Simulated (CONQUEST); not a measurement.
# Sc$_{2}$C: 7 runs along one coordinate

System: Sc$_{2}$C (6 atoms in the cell).
Method: Kohn-Sham DFT of a periodic cell, PBE, PseudoDojo NC PBE, no spin polarisation (CONQUEST 1.3).

The 7 runs differ only in the geometry, by an even scaling of the cell at fixed fractional positions. The structure derives from a Materials Project entry.

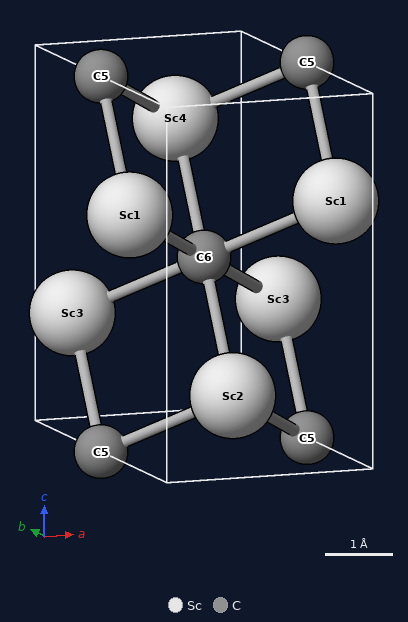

Figure 1. The structure of run 4 (ball-and-stick view of the cell of the calculation, seen slightly off an axis; atoms are numbered from 1 in the order of the input).

## Input of run 4
```
IO.Title Sc2C
IO.Coordinates coords.dat
IO.FractionalAtomicCoords T
IO.Iprint 2
IO.Iprint_init 1
General.NumberOfSpecies 2
General.PseudopotentialType hamann
AtomMove.TypeOfRun static
AtomMove.FullStress T
Grid.PointsAlongX 36
Grid.PointsAlongY 60
Grid.PointsAlongZ 64
DM.SolutionMethod diagon
Diag.MPMesh T
Diag.GammaCentred T
Diag.MPMeshX 5
Diag.MPMeshY 3
Diag.MPMeshZ 3
Diag.kT 0.00183747
minE.SCTolerance 1e-6
SC.MaxIters 100
IO.AtomChargeOutput T
%block ChemicalSpeciesLabel
1 44.960 Sc
2 12.010 C
%endblock
```

Command:
```bash
Conquest
```

Lattice vectors (Å) and fractional positions of run 4:
```
   3.332837    0.000000    0.000000
   0.000000    5.649868    0.000000
   0.000000    0.000000    5.772643
Sc  0.000000  0.282436  0.666667
Sc  0.500000  0.282436  0.166667
Sc  0.000000  0.717564  0.333333
Sc  0.500000  0.717564  0.833333
C   0.000000  0.500000  0.000000
C   0.500000  0.500000  0.500000
```

Run 3 has the same physical settings and fractional positions; its lattice vectors (Å) are:
```
   3.310468    0.000000    0.000000
   0.000000    5.611948    0.000000
   0.000000    0.000000    5.733900
```

## Results, with one run withheld

| run | volume per atom (Å³) | free energy per atom, from the lowest run given (meV) | pressure (GPa) |
| --- | --- | --- | --- |
| 1 | 17.030 | 23.71 | 7.36 |
| 2 | 17.392 | 10.18 | 4.63 |
| 3 | 17.754 | ? | ? |
| 4 | 18.117 | 0.00 | −0.01 |
| 5 | 18.479 | 2.27 | −2.02 |
| 6 | 18.841 | 8.92 | −3.85 |
| 7 | 19.204 | 19.59 | −5.58 |

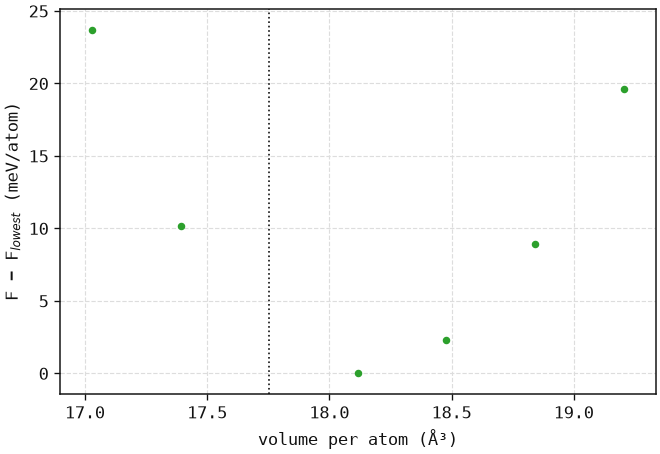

Figure 2. Free energy per atom of the runs given; the dotted line marks run 3.

Fit the runs given and predict run 3.

A cubic polynomial in V^(−2/3) (the Birch–Murnaghan form), fitted to the 6 runs given, misses them by at most 0.02 meV per atom. With x = V^(−2/3) − 0.14479 Å⁻², it reads F = −0.0052045 − 224.59 x + 6.4026e+05 x² − 6.6525e+05 x³ (meV per atom). At run 3 it gives 2.46 meV per atom, and the run itself gives 2.47. The slope of the fit gives a pressure −dF/dV of 2.23 GPa there, and the run prints 2.21 GPa. The fit has its minimum at 18.118 Å³ per atom, where V d²F/dV² gives 106 GPa. Cell shape and fractional positions are held, so this is the stiffness under even scaling; the relaxed bulk modulus wasn't computed.

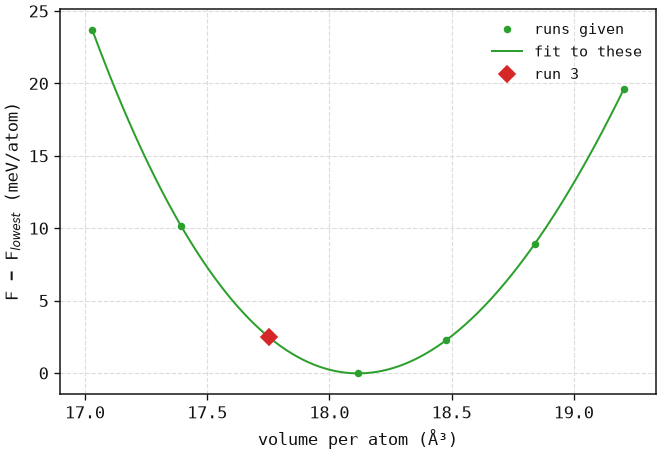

Figure 3. The fit and the withheld run.

## Some lines of the output (run 3)
```
[...]
          DFT Total Energy                 :      -205.676367811996442 Ha
          Free Energy (E-TS)               :      -205.679851577761156 Ha
          DFT Total Energy                 :      -205.677953803255718 Ha
          Free Energy (E-TS)               :      -205.679805231540655 Ha
          DFT Total Energy                 :      -205.678127698763632 Ha
          Free Energy (E-TS)               :      -205.679801862942213 Ha
          DFT Total Energy                 :      -205.678146063608210 Ha
          Free Energy (E-TS)               :      -205.679801757566310 Ha
          DFT Total Energy                 :      -205.678144955266305 Ha
          Free Energy (E-TS)               :      -205.679801267217840 Ha
          DFT Total Energy                 :      -205.678145303306877 Ha
      | Free Energy as E-TS      =      -205.679801267217840 Ha
      |* DFT total energy        =      -205.678145303306877 Ha
    force: Average pressure:      2.20628941 GPa
```

Notes: With a small basis of atomic orbitals these values can differ much from converged plane-wave results.

Cost: 7 timed runs behind this (PBE equation of state) needed 69 to 80 s of wall time each (median 76 s), on one thread of Intel Xeon 6975P-C (Granite Rapids). The hosts were shared with other jobs.
